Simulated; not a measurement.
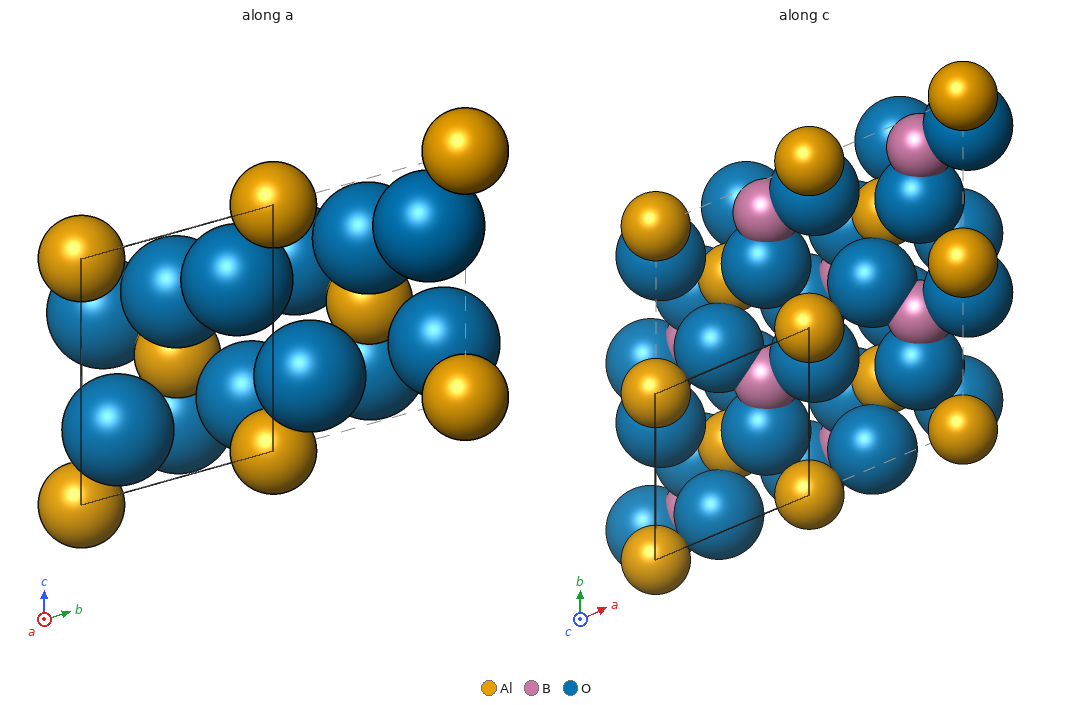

Space-filling representation of a periodic structure, projected along the a axis and along the c axis. A 2×2×1 array of cells is drawn; the conventional unit cell has the solid edges.

AlBO₃, space group P-1 (No. 2), a = 4.51 Å, b = 4.51 Å, c = 5.32 Å, α = 64.95°, β = 64.95°, γ = 60.00°.

Calculation details: DFT PBE, scalar-relativistic, plane waves, PAW; a kinetic-energy cutoff of 420 eV, k-points about 0.28 Å⁻¹ apart, Gaussian smearing of 0.05 eV, no spin polarisation.

### Does it come out as a metal, or with a gap?

An insulator at this level, with a gap of 5.36 eV on the k-mesh (the true edges may lie between mesh points, so the gap can be somewhat smaller).

### What pressure does the calculation give for this cell?

The computed pressure is 3.2 GPa (compressed: it would expand). The stress isn't hydrostatic: its largest component is 8.0 GPa in size.

The structure comes from a structure as deposited in the Crystallography Open Database. The cell was then strained or its atoms displaced on purpose. It was the input of a calculation with the program.

At this level of theory the cell isn't at rest (force components up to 1.3 eV/Å), so its distances can differ from those at equilibrium, the more so the softer the solid.

The PBE single point behind this (10 atoms in its input) needed 13 s of wall time on 2 threads of Arm Neoverse V1, with a peak memory of 0.5 GiB. The command was `dft run input.yaml --threads 2 --pin off --max-ram 5120MiB --backend cpu --events-out ev --progress --plain --runs-dir out`. The host was shared, and the program was a development build.
